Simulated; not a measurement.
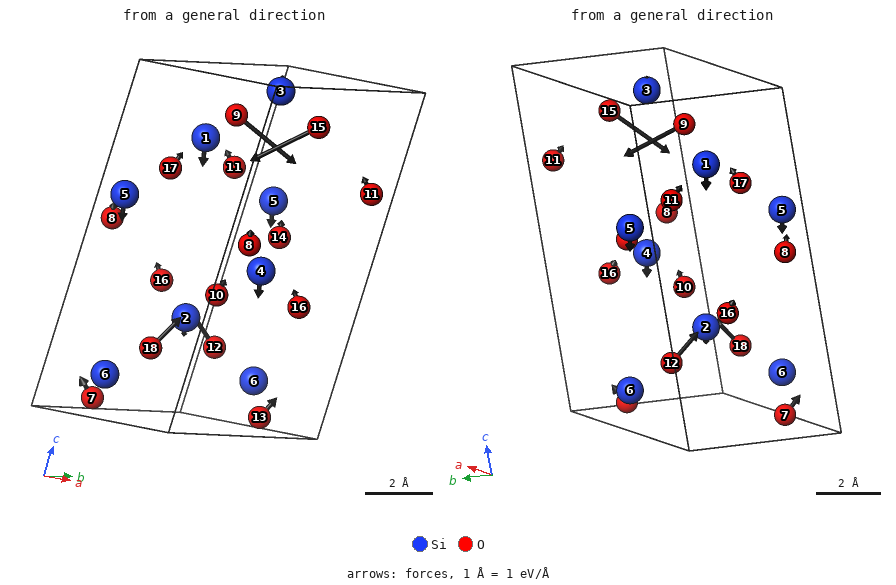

Drawn in the spheres-only manner and seen from two general directions. The simulation cell is drawn as a box. The arrows are the computed forces on the atoms.

System: SiO2. The numbers come from an electronic-structure code, DFT LDA, scalar-relativistic, plane waves, PAW, using plane waves up to 420 eV, a 5×5×2 grid in reciprocal space, Gaussian smearing of 0.05 eV, no spin polarisation.

**Are the atoms in equilibrium?**

No. The atoms still feel forces of up to about 2 eV/Å, far above a usual threshold of 0.01 to 0.03 eV/Å.

**On which atom is the force largest?**

O9 and O15, about 2 eV/Å.

Its origin is a structure listed in the Materials Project. The cell was then strained or its atoms displaced on purpose. It was the input of a calculation with the program.

The LDA single point behind this (18 atoms in its input) needed 8.9 s of wall time on 2 threads of AMD EPYC 9R45 (Zen 5), with a peak memory of 0.69 GiB. The host was shared with other jobs. The program was a development build.
